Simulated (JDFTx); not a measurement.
# MnS: geometry relaxation (part 2 of 3)

Continued. System: MnS (P6₃mc, 4 atoms in the cell). Method: Kohn-Sham DFT of a periodic cell, PBEsol, PseudoDojo-SR-PBEsol-0.4.1-standard, spin-polarised (JDFTx 1.7.0 (patched build)); cutoff 1306.15 eV, 3×3×2 k-mesh, fermi-dirac of 0.05 eV, collinear spins. The structure derives from a Materials Project entry. The settings are looser than a standard set-up, so the numbers are not reference values.

Geometry of the input (Å; fractional positions):
```
3.9536  0.0000  0.0000
-1.9768  3.4239  0.0000
0.0000  0.0000  6.3425
Mn 0.6667  0.3333  0.4988
Mn 0.3333  0.6667  0.9988
S  0.3333  0.6667  0.6262
S  0.6667  0.3333  0.1262
```

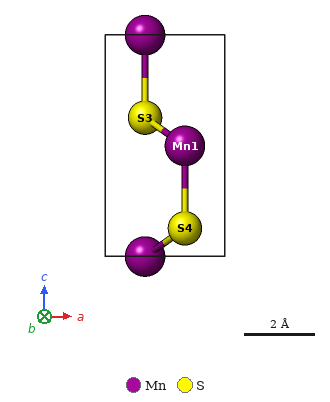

Fig. 1: The input geometry (ball-and-stick view of the cell of the calculation, along the b axis; atoms are numbered from 1 in the order of the input). An atom can appear more than once, as a periodic image.

### The program's output, continued
```
-------- Electronic minimization -----------
Will mix electronic density at each iteration.
	FillingsUpdate:  mu: +0.281804606  nElectrons: 42.000000  magneticMoment: [ Abs: 9.58229  Tot: +9.58215 ]
	FillingsUpdate:  mu: +0.285085715  nElectrons: 42.000000  magneticMoment: [ Abs: 9.66575  Tot: +9.66560 ]
SCF: Cycle:  0   F: -228.221723704523185   dF: -1.055e-01   |Residual|: 3.105e-01   |deigs|: 6.095e-03
	FillingsUpdate:  mu: +0.284838764  nElectrons: 42.000000  magneticMoment: [ Abs: 9.66376  Tot: +9.66358 ]
SCF: Cycle:  1   F: -228.263491143749803   dF: -4.177e-02   |Residual|: 1.046e-01   |deigs|: 2.383e-03
	FillingsUpdate:  mu: +0.284980150  nElectrons: 42.000000  magneticMoment: [ Abs: 9.66034  Tot: +9.66017 ]
SCF: Cycle:  2   F: -228.268595269143617   dF: -5.104e-03   |Residual|: 3.670e-02   |deigs|: 9.155e-04
	FillingsUpdate:  mu: +0.284881885  nElectrons: 42.000000  magneticMoment: [ Abs: 9.65862  Tot: +9.65847 ]
SCF: Cycle:  3   F: -228.268757403948371   dF: -1.621e-04   |Residual|: 1.598e-02   |deigs|: 1.574e-04
	FillingsUpdate:  mu: +0.284850752  nElectrons: 42.000000  magneticMoment: [ Abs: 9.65671  Tot: +9.65654 ]
SCF: Cycle:  4   F: -228.268782901124609   dF: -2.550e-05   |Residual|: 2.246e-03   |deigs|: 8.106e-05
	FillingsUpdate:  mu: +0.284877448  nElectrons: 42.000000  magneticMoment: [ Abs: 9.65647  Tot: +9.65633 ]
SCF: Cycle:  5   F: -228.268785317762138   dF: -2.417e-06   |Residual|: 7.993e-04   |deigs|: 3.120e-05
	FillingsUpdate:  mu: +0.284881612  nElectrons: 42.000000  magneticMoment: [ Abs: 9.65636  Tot: +9.65620 ]
SCF: Cycle:  6   F: -228.268785888087962   dF: -5.703e-07   |Residual|: 3.410e-04   |deigs|: 7.661e-06
	FillingsUpdate:  mu: +0.284879844  nElectrons: 42.000000  magneticMoment: [ Abs: 9.65631  Tot: +9.65616 ]
SCF: Cycle:  7   F: -228.268786098635616   dF: -2.105e-07   |Residual|: 8.976e-05   |deigs|: 7.583e-06
	FillingsUpdate:  mu: +0.284882019  nElectrons: 42.000000  magneticMoment: [ Abs: 9.65632  Tot: +9.65616 ]
SCF: Cycle:  8   F: -228.268786195698311   dF: -9.706e-08   |Residual|: 5.774e-05   |deigs|: 6.432e-06
	FillingsUpdate:  mu: +0.284883000  nElectrons: 42.000000  magneticMoment: [ Abs: 9.65634  Tot: +9.65618 ]
SCF: Cycle:  9   F: -228.268786222816658   dF: -2.712e-08   |Residual|: 2.500e-05   |deigs|: 4.893e-06
	FillingsUpdate:  mu: +0.284883514  nElectrons: 42.000000  magneticMoment: [ Abs: 9.65635  Tot: +9.65619 ]
SCF: Cycle: 10   F: -228.268786236976240   dF: -1.416e-08   |Residual|: 1.334e-05   |deigs|: 2.501e-06
	FillingsUpdate:  mu: +0.284883503  nElectrons: 42.000000  magneticMoment: [ Abs: 9.65635  Tot: +9.65620 ]
SCF: Cycle: 11   F: -228.268786241199678   dF: -4.223e-09   |Residual|: 7.097e-06   |deigs|: 1.055e-06
	FillingsUpdate:  mu: +0.284883626  nElectrons: 42.000000  magneticMoment: [ Abs: 9.65635  Tot: +9.65620 ]
SCF: Cycle: 12   F: -228.268786243590938   dF: -2.391e-09   |Residual|: 3.836e-06   |deigs|: 2.621e-06
	FillingsUpdate:  mu: +0.284883569  nElectrons: 42.000000  magneticMoment: [ Abs: 9.65635  Tot: +9.65620 ]
SCF: Cycle: 13   F: -228.268786244129387   dF: -5.384e-10   |Residual|: 1.554e-06   |deigs|: 1.723e-06
	FillingsUpdate:  mu: +0.284883541  nElectrons: 42.000000  magneticMoment: [ Abs: 9.65635  Tot: +9.65620 ]
SCF: Cycle: 14   F: -228.268786244439980   dF: -3.106e-10   |Residual|: 2.045e-06   |deigs|: 3.776e-06
SCF: Converged (|Delta E|<1.000000e-09 for 2 iters).

Setting wave functions to eigenvectors of Hamiltonian
# Lattice vectors:
R =
[      7.44087     -3.72044            0  ]
[            0      6.44399            0  ]
[            0            0       11.968  ]
unit cell volume = 573.85

# Strain tensor in Cartesian coordinates:
[   -0.0040562            0            0  ]
[            0   -0.0040562            0  ]
[            0            0  -0.00147549  ]

# Stress tensor in Cartesian coordinates [Eh/a0^3]:
[  2.05066e-05            0            0  ]
[            0  2.05066e-05            0  ]
[            0            0  1.71668e-05  ]

# Ionic positions in lattice coordinates:
ion Mn   0.666666666666667   0.333333333333333   0.501254424933654 1
ion Mn   0.333333333333333   0.666666666666667   1.001254424933654 1
ion S   0.333333333333333   0.666666666666667   0.623744545066346 1
ion S   0.666666666666667   0.333333333333333   0.123744545066346 1

# Forces in Cartesian coordinates:
force Mn   0.000000000000000   0.000000000000000   0.000884259107517 1
force Mn  -0.000000000000000  -0.000000000000000   0.000884259107517 1
force S  -0.000000000000000   0.000000000000000  -0.000872639450761 1
force S  -0.000000000000000  -0.000000000000000  -0.000872639450761 1

# Energy components:
   Eewald =     -127.9247129389143680
       EH =       81.7251788365428240
     Eloc =     -243.5378870421903059
      Enl =      -12.0828986281154140
      Exc =      -42.7011484414486802
 Exc_core =       11.3929464087527847
       KE =      104.8602515282489378
-------------------------------------
     Etot =     -228.2682702771241736
       TS =        0.0005159673158085
-------------------------------------
        F =     -228.2687862444399798

LatticeMinimize: Iter:   2  F: -228.268786244439980  |grad|_K:  2.910e-03  alpha:  1.000e+00  linmin: -1.956e-01

#--- Lowdin population analysis ---
# oxidation-state Mn +1.018 +1.018
# magnetic-moments Mn +4.480 +4.480
# oxidation-state S -0.853 -0.853
# magnetic-moments S +0.257 +0.257

-------- Electronic minimization -----------
Will mix electronic density at each iteration.
	FillingsUpdate:  mu: +0.284883541  nElectrons: 42.000000  magneticMoment: [ Abs: 9.61126  Tot: +9.61110 ]
	FillingsUpdate:  mu: +0.286920508  nElectrons: 42.000000  magneticMoment: [ Abs: 9.65636  Tot: +9.65620 ]
SCF: Cycle:  0   F: -228.268828626462238   dF: -2.708e-05   |Residual|: 2.845e-03   |deigs|: 1.502e-05
	FillingsUpdate:  mu: +0.286539940  nElectrons: 42.000000  magneticMoment: [ Abs: 9.65353  Tot: +9.65338 ]
SCF: Cycle:  1   F: -228.268837544811134   dF: -8.918e-06   |Residual|: 8.674e-04   |deigs|: 4.638e-04
	FillingsUpdate:  mu: +0.286581547  nElectrons: 42.000000  magneticMoment: [ Abs: 9.65115  Tot: +9.65099 ]
SCF: Cycle:  2   F: -228.268837916230865   dF: -3.714e-07   |Residual|: 3.354e-04   |deigs|: 8.622e-05
	FillingsUpdate:  mu: +0.286586783  nElectrons: 42.000000  magneticMoment: [ Abs: 9.64885  Tot: +9.64870 ]
SCF: Cycle:  3   F: -228.268837980237549   dF: -6.401e-08   |Residual|: 1.298e-04   |deigs|: 2.815e-05
	FillingsUpdate:  mu: +0.286577792  nElectrons: 42.000000  magneticMoment: [ Abs: 9.64800  Tot: +9.64784 ]
SCF: Cycle:  4   F: -228.268838000616313   dF: -2.038e-08   |Residual|: 5.899e-05   |deigs|: 7.684e-06
	FillingsUpdate:  mu: +0.286570422  nElectrons: 42.000000  magneticMoment: [ Abs: 9.64730  Tot: +9.64714 ]
SCF: Cycle:  5   F: -228.268838009097124   dF: -8.481e-09   |Residual|: 1.971e-05   |deigs|: 6.525e-06
	FillingsUpdate:  mu: +0.286570720  nElectrons: 42.000000  magneticMoment: [ Abs: 9.64721  Tot: +9.64705 ]
SCF: Cycle:  6   F: -228.268838012724501   dF: -3.627e-09   |Residual|: 9.528e-06   |deigs|: 1.877e-06
	FillingsUpdate:  mu: +0.286570423  nElectrons: 42.000000  magneticMoment: [ Abs: 9.64719  Tot: +9.64703 ]
SCF: Cycle:  7   F: -228.268838014003762   dF: -1.279e-09   |Residual|: 5.548e-06   |deigs|: 1.153e-06
	FillingsUpdate:  mu: +0.286569951  nElectrons: 42.000000  magneticMoment: [ Abs: 9.64718  Tot: +9.64702 ]
SCF: Cycle:  8   F: -228.268838014420794   dF: -4.170e-10   |Residual|: 1.732e-06   |deigs|: 1.272e-06
	FillingsUpdate:  mu: +0.286569924  nElectrons: 42.000000  magneticMoment: [ Abs: 9.64718  Tot: +9.64703 ]
SCF: Cycle:  9   F: -228.268838014547185   dF: -1.264e-10   |Residual|: 1.601e-06   |deigs|: 1.192e-06
SCF: Converged (|Delta E|<1.000000e-09 for 2 iters).

Setting wave functions to eigenvectors of Hamiltonian
# Lattice vectors:
R =
[      7.42964     -3.71482            0  ]
[            0      6.43426            0  ]
[            0            0      11.9481  ]
unit cell volume = 571.17

# Strain tensor in Cartesian coordinates:
[  -0.00555923            0            0  ]
[            0  -0.00555923            0  ]
[            0            0  -0.00313224  ]

# Stress tensor in Cartesian coordinates [Eh/a0^3]:
[  8.84485e-06            0            0  ]
[            0  8.84485e-06            0  ]
[            0            0  1.24013e-05  ]

# Ionic positions in lattice coordinates:
ion Mn   0.666666666666667   0.333333333333333   0.501678791471843 1
ion Mn   0.333333333333333   0.666666666666667   1.001678791471843 1
ion S   0.333333333333333   0.666666666666667   0.623320178528157 1
ion S   0.666666666666667   0.333333333333333   0.123320178528157 1

# Forces in Cartesian coordinates:
force Mn   0.000000000000000   0.000000000000000   0.000351919335821 1
force Mn  -0.000000000000000  -0.000000000000000   0.000351919335821 1
force S   0.000000000000000  -0.000000000000000  -0.000346799826879 1
force S   0.000000000000000   0.000000000000000  -0.000346799826880 1

# Energy components:
   Eewald =     -128.1247781612410392
       EH =       81.6059505793699174
     Eloc =     -243.2240573386793869
      Enl =      -12.0791806158644111
      Exc =      -42.7045606389902943
 Exc_core =       11.3929462983211973
       KE =      104.8653863462877069
-------------------------------------
     Etot =     -228.2682935307963135
       TS =        0.0005444837508579
-------------------------------------
        F =     -228.2688380145471854

LatticeMinimize: Iter:   3  F: -228.268838014547185  |grad|_K:  1.394e-03  alpha:  1.000e+00  linmin: -3.217e-01

#--- Lowdin population analysis ---
# oxidation-state Mn +1.016 +1.016
# magnetic-moments Mn +4.474 +4.474
# oxidation-state S -0.850 -0.850
# magnetic-moments S +0.258 +0.258

-------- Electronic minimization -----------
Will mix electronic density at each iteration.
	FillingsUpdate:  mu: +0.286569924  nElectrons: 42.000000  magneticMoment: [ Abs: 9.61417  Tot: +9.61401 ]
	FillingsUpdate:  mu: +0.288067773  nElectrons: 42.000000  magneticMoment: [ Abs: 9.64719  Tot: +9.64703 ]
SCF: Cycle:  0   F: -228.268850191096988   dF: -6.959e-06   |Residual|: 1.835e-03   |deigs|: 3.435e-06
	FillingsUpdate:  mu: +0.287823356  nElectrons: 42.000000  magneticMoment: [ Abs: 9.64476  Tot: +9.64461 ]
SCF: Cycle:  1   F: -228.268854388210883   dF: -4.197e-06   |Residual|: 5.508e-04   |deigs|: 3.026e-04
	FillingsUpdate:  mu: +0.287836809  nElectrons: 42.000000  magneticMoment: [ Abs: 9.64255  Tot: +9.64239 ]
SCF: Cycle:  2   F: -228.268854544616772   dF: -1.564e-07   |Residual|: 2.290e-04   |deigs|: 4.389e-05
	FillingsUpdate:  mu: +0.287829206  nElectrons: 42.000000  magneticMoment: [ Abs: 9.64038  Tot: +9.64023 ]
SCF: Cycle:  3   F: -228.268854584679076   dF: -4.006e-08   |Residual|: 8.899e-05   |deigs|: 1.288e-05
	FillingsUpdate:  mu: +0.287823156  nElectrons: 42.000000  magneticMoment: [ Abs: 9.63965  Tot: +9.63949 ]
SCF: Cycle:  4   F: -228.268854598192888   dF: -1.351e-08   |Residual|: 4.415e-05   |deigs|: 5.354e-06
	FillingsUpdate:  mu: +0.287815957  nElectrons: 42.000000  magneticMoment: [ Abs: 9.63902  Tot: +9.63886 ]
SCF: Cycle:  5   F: -228.268854604177335   dF: -5.984e-09   |Residual|: 1.198e-05   |deigs|: 6.397e-06
	FillingsUpdate:  mu: +0.287815876  nElectrons: 42.000000  magneticMoment: [ Abs: 9.63897  Tot: +9.63881 ]
SCF: Cycle:  6   F: -228.268854606934468   dF: -2.757e-09   |Residual|: 1.016e-05   |deigs|: 1.723e-06
	FillingsUpdate:  mu: +0.287814894  nElectrons: 42.000000  magneticMoment: [ Abs: 9.63896  Tot: +9.63880 ]
SCF: Cycle:  7   F: -228.268854607768333   dF: -8.339e-10   |Residual|: 5.250e-06   |deigs|: 1.877e-06
	FillingsUpdate:  mu: +0.287814093  nElectrons: 42.000000  magneticMoment: [ Abs: 9.63895  Tot: +9.63879 ]
SCF: Cycle:  8   F: -228.268854608217623   dF: -4.493e-10   |Residual|: 1.698e-06   |deigs|: 1.847e-06
SCF: Converged (|Delta E|<1.000000e-09 for 2 iters).

Setting wave functions to eigenvectors of Hamiltonian
# Lattice vectors:
R =
[      7.42331     -3.71165            0  ]
[            0      6.42877            0  ]
[            0            0      11.9275  ]
unit cell volume = 569.215

# Strain tensor in Cartesian coordinates:
[  -0.00640732            0            0  ]
[            0  -0.00640732            0  ]
[            0            0  -0.00484747  ]

# Stress tensor in Cartesian coordinates [Eh/a0^3]:
[  2.38838e-06            0            0  ]
[            0  2.38838e-06            0  ]
[            0            0  5.04978e-06  ]

# Ionic positions in lattice coordinates:
ion Mn   0.666666666666667   0.333333333333333   0.501846906886047 1
ion Mn   0.333333333333333   0.666666666666667   1.001846906886047 1
ion S   0.333333333333333   0.666666666666667   0.623152063113953 1
ion S   0.666666666666667   0.333333333333333   0.123152063113953 1

# Forces in Cartesian coordinates:
force Mn  -0.000000000000000  -0.000000000000000   0.000310440626702 1
force Mn   0.000000000000000   0.000000000000000   0.000310440626702 1
force S  -0.000000000000000   0.000000000000000  -0.000303243448478 1
force S   0.000000000000000   0.000000000000000  -0.000303243448478 1

# Energy components:
   Eewald =     -128.2703876339288058
       EH =       81.5195841781876851
     Eloc =     -242.9959871109460607
      Enl =      -12.0763775526042654
      Exc =      -42.7069631834478187
 Exc_core =       11.3929463006006717
       KE =      104.8688962948003933
-------------------------------------
     Etot =     -228.2682887073382290
       TS =        0.0005659008793832
-------------------------------------
        F =     -228.2688546082176231

LatticeMinimize: Iter:   4  F: -228.268854608217623  |grad|_K:  7.407e-04  alpha:  1.000e+00  linmin: -6.111e-01

#--- Lowdin population analysis ---
# oxidation-state Mn +1.014 +1.014
# magnetic-moments Mn +4.469 +4.469
# oxidation-state S -0.848 -0.848
# magnetic-moments S +0.259 +0.259

-------- Electronic minimization -----------
Will mix electronic density at each iteration.
	FillingsUpdate:  mu: +0.287814093  nElectrons: 42.000000  magneticMoment: [ Abs: 9.62829  Tot: +9.62813 ]
	FillingsUpdate:  mu: +0.288296235  nElectrons: 42.000000  magneticMoment: [ Abs: 9.63895  Tot: +9.63880 ]
SCF: Cycle:  0   F: -228.268858543690527   dF: -4.893e-06   |Residual|: 7.132e-04   |deigs|: 3.155e-06
	FillingsUpdate:  mu: +0.288222101  nElectrons: 42.000000  magneticMoment: [ Abs: 9.63808  Tot: +9.63793 ]
SCF: Cycle:  1   F: -228.268859179343735   dF: -6.357e-07   |Residual|: 2.500e-04   |deigs|: 9.145e-05
	FillingsUpdate:  mu: +0.288224675  nElectrons: 42.000000  magneticMoment: [ Abs: 9.63722  Tot: +9.63706 ]
[... 5 further cycles ...]
SCF: Cycle:  7   F: -228.268859274714231   dF: -4.064e-10   |Residual|: 2.662e-06   |deigs|: 1.825e-06
	FillingsUpdate:  mu: +0.288215718  nElectrons: 42.000000  magneticMoment: [ Abs: 9.63591  Tot: +9.63576 ]
SCF: Cycle:  8   F: -228.268859274969032   dF: -2.548e-10   |Residual|: 2.118e-06   |deigs|: 1.761e-06
SCF: Converged (|Delta E|<1.000000e-09 for 2 iters).

Setting wave functions to eigenvectors of Hamiltonian
# Lattice vectors:
R =
[      7.42355     -3.71177            0  ]
[            0      6.42898            0  ]
[            0            0      11.9136  ]
unit cell volume = 568.585

# Strain tensor in Cartesian coordinates:
[  -0.00637504            0            0  ]
[            0  -0.00637504            0  ]
[            0            0  -0.00601298  ]

# Stress tensor in Cartesian coordinates [Eh/a0^3]:
[  7.94166e-07            0            0  ]
[            0  7.94166e-07            0  ]
[            0            0  1.91395e-06  ]

# Ionic positions in lattice coordinates:
ion Mn   0.666666666666667   0.333333333333333   0.502019214983926 1
ion Mn   0.333333333333333   0.666666666666667   1.002019214983926 1
ion S   0.333333333333333   0.666666666666667   0.622979755016074 1
ion S   0.666666666666667   0.333333333333333   0.122979755016074 1

# Forces in Cartesian coordinates:
force Mn   0.000000000000000  -0.000000000000000   0.000282175989320 1
force Mn  -0.000000000000000   0.000000000000000   0.000282175989320 1
force S   0.000000000000000   0.000000000000000  -0.000270335721169 1
force S  -0.000000000000000  -0.000000000000000  -0.000270335721169 1

# Energy components:
   Eewald =     -128.3164623073194264
       EH =       81.4928196546285051
     Eloc =     -242.9244026757441191
      Enl =      -12.0755392181768233
      Exc =      -42.7077199531510558
 Exc_core =       11.3929462439105151
       KE =      104.8700727125193168
-------------------------------------
     Etot =     -228.2682855433331213
       TS =        0.0005737316359204
-------------------------------------
        F =     -228.2688592749690315

LatticeMinimize: Iter:   5  F: -228.268859274969032  |grad|_K:  5.729e-04  alpha:  1.000e+00  linmin: -5.972e-01

#--- Lowdin population analysis ---
# oxidation-state Mn +1.014 +1.014
# magnetic-moments Mn +4.467 +4.467
# oxidation-state S -0.847 -0.847
# magnetic-moments S +0.259 +0.259

-------- Electronic minimization -----------
Will mix electronic density at each iteration.
	FillingsUpdate:  mu: +0.288215718  nElectrons: 42.000000  magneticMoment: [ Abs: 9.64418  Tot: +9.64402 ]
	FillingsUpdate:  mu: +0.287830407  nElectrons: 42.000000  magneticMoment: [ Abs: 9.63592  Tot: +9.63576 ]
SCF: Cycle:  0   F: -228.268860476733096   dF: -1.336e-05   |Residual|: 9.431e-04   |deigs|: 1.479e-05
	FillingsUpdate:  mu: +0.287901193  nElectrons: 42.000000  magneticMoment: [ Abs: 9.63665  Tot: +9.63649 ]
SCF: Cycle:  1   F: -228.268861370440391   dF: -8.937e-07   |Residual|: 3.385e-04   |deigs|: 9.039e-05
	FillingsUpdate:  mu: +0.287893313  nElectrons: 42.000000  magneticMoment: [ Abs: 9.63735  Tot: +9.63719 ]
[... 5 further cycles ...]
SCF: Cycle:  7   F: -228.268861538602351   dF: -5.587e-10   |Residual|: 3.064e-06   |deigs|: 5.879e-06
	FillingsUpdate:  mu: +0.287898553  nElectrons: 42.000000  magneticMoment: [ Abs: 9.63816  Tot: +9.63800 ]
SCF: Cycle:  8   F: -228.268861538978342   dF: -3.760e-10   |Residual|: 2.702e-06   |deigs|: 5.135e-06
SCF: Converged (|Delta E|<1.000000e-09 for 2 iters).

Setting wave functions to eigenvectors of Hamiltonian
# Lattice vectors:
R =
[      7.43028     -3.71514            0  ]
[            0      6.43481            0  ]
[            0            0      11.9022  ]
unit cell volume = 569.073

# Strain tensor in Cartesian coordinates:
[  -0.00547464            0            0  ]
[            0  -0.00547464            0  ]
[            0            0  -0.00696104  ]
```

The PBEsol cell relaxation behind this (4 atoms in its input): on 2 threads of Intel Xeon Platinum 8488C (Sapphire Rapids). Launch command: `jdftx -c 2 -i MnS.in -o MnS.out`.
